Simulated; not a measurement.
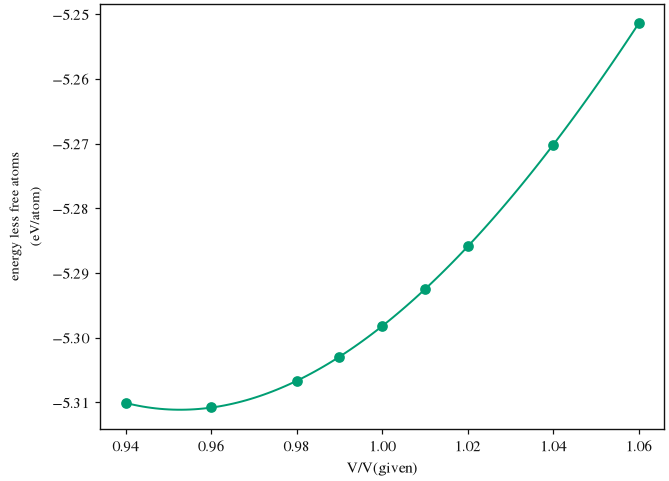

The plot gives the computed energy less free atoms against V/V(given) for ZnO, space group P6_3mc (No. 186).

Cell as given: a = 3.249 Å, b = 3.249 Å, c = 5.204 Å, α = 90.00°, β = 90.00°, γ = 120.00°; 4 atoms.

Method: periodic Kohn-Sham DFT of a crystal at fixed atoms, scaled to the stated factor times the given cell, energy less spherical unpolarised free atoms. Level: LDA.

```tsv
setting	value
method	all-electron LAPW
relativity	scalar
k mesh	11×11×6
occupations	Fermi–Dirac
smearing width	0.02 eV
basis error target	0.5 (meV/atom)
nucleus	Gaussian
```

V(given) is 11.90 Å³/atom.

The numbers behind the figure:

```tsv
V/V(given)	energy less free atoms (eV/atom)
0.94	-5.3101
0.96	-5.3108
0.98	-5.3067
0.99	-5.3030
1.00	-5.2982
1.01	-5.2925
1.02	-5.2859
1.04	-5.2702
1.06	-5.2514
```

Keep in mind: the atomic fractions, and in a volume scan the shape, are frozen while scaling, which makes layered, chain and framework solids too stiff.

Run times: 9 timed runs behind this (inputs of 4 atoms) took 1.8 to 2.2 min of wall time each (median 1.9 min), on one thread of Arm Neoverse V2. The hosts were shared, and the program was a development build.
